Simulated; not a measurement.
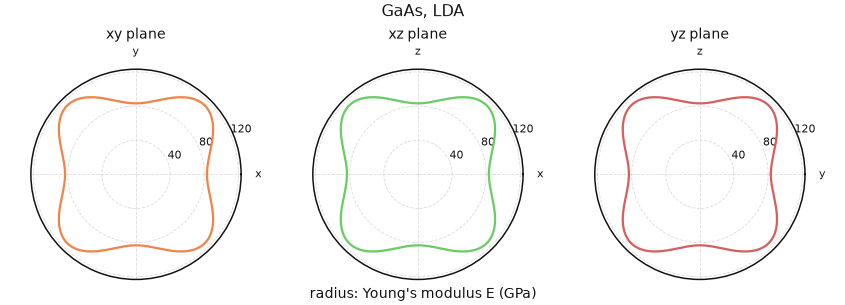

The plot gives the computed Young's modulus as a function of direction in the xy, xz and yz planes for GaAs, space group F-43m (No. 216).

Cell as given: a = 3.998 Å, b = 3.998 Å, c = 3.998 Å, α = 60.00°, β = 60.00°, γ = 60.00°; 2 atoms.

Method: plane-wave DFT, no spin polarisation; elastic constants in Voigt order on the axes of the given cell. Level: LDA.

k mesh 6×6×6; occupations fixed; potentials built-in PAW; wave cutoff 420 eV; density cutoff 1680 eV; program settings xc grid level 1.

This calculation gives: bulk modulus 65.8 GPa, shear modulus 44.7 GPa, least Young's modulus over all directions 83.2 GPa and largest 130.1 GPa.

Now As is replaced by P on all its sites, which gives GaP in the same structure (cell of 20.24 Å³/atom against 22.59). Predict the effect.

The bulk modulus rises from 65.8 to 78.0 GPa (+19 %), the shear modulus rises from 44.7 to 54.5 GPa (+22 %), the least Young's modulus over all directions rises from 83.2 to 100.5 GPa (+21 %) and the largest rises from 130.1 to 158.1 GPa (+22 %).

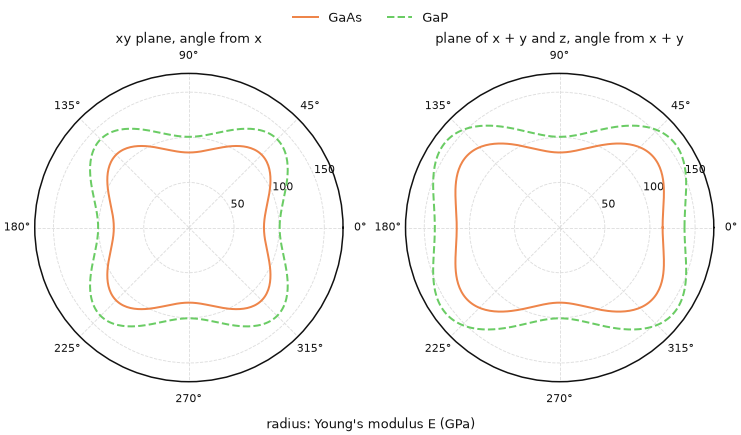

The two results together.

Time and hardware: of two timed runs behind this (LDA elastic-constant; inputs of 2 atoms), the shorter took 25 s of wall time and the longer 32 s, on 2 threads of Intel Xeon at 2.5 GHz (Skylake/Cascade Lake). The hosts were shared with other jobs. The program was a development build.
